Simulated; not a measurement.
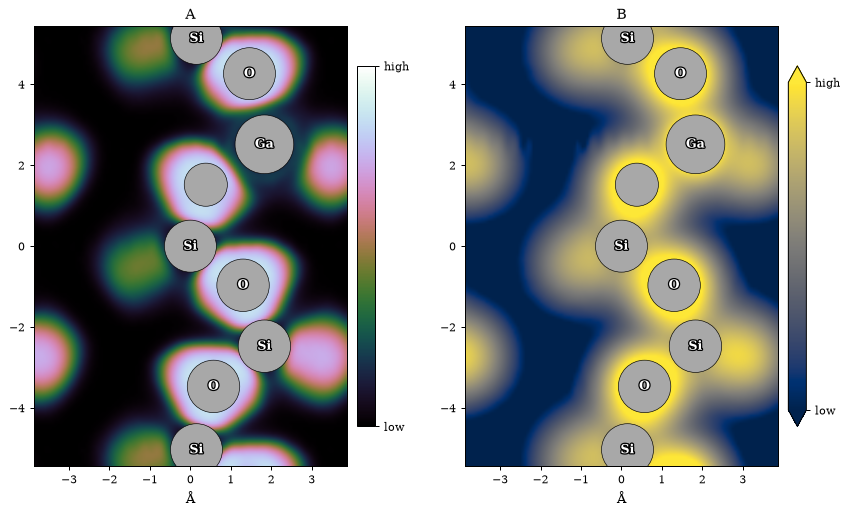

GaSi7O16 (cell with a defect): 2 fields on the (101) plane of the calculation cell, with unlabelled colour scales. Grey discs cover the atomic cores.

Spin-polarised.

The calculation used DFT PBEsol, scalar-relativistic, plane waves, PAW.

### Match the panels to the quantities (electron localisation function and valence pseudo-density).

Panel A: electron localisation function. Panel B: valence pseudo-density. From the grid: Si–O (1.61 Å): the density is about 1.3 e/Å³ at the midpoint; the ELF peaks at about 0.85 between the atoms; a short, strongly polar bond. Ga–O (1.82 Å): ρ is about 0.87 e/Å³ halfway; the ELF peaks at about 0.80 in the valence shell of O, 0.6 Å from its nucleus, and is about 0.40 at the midpoint.

Timing: the PBEsol relaxation behind this (24 atoms in its input) took 21 s (wall time) on 8 threads of Arm Neoverse V1, with a peak memory of 0.73 GiB. The host was shared with other jobs. The program was a development build.
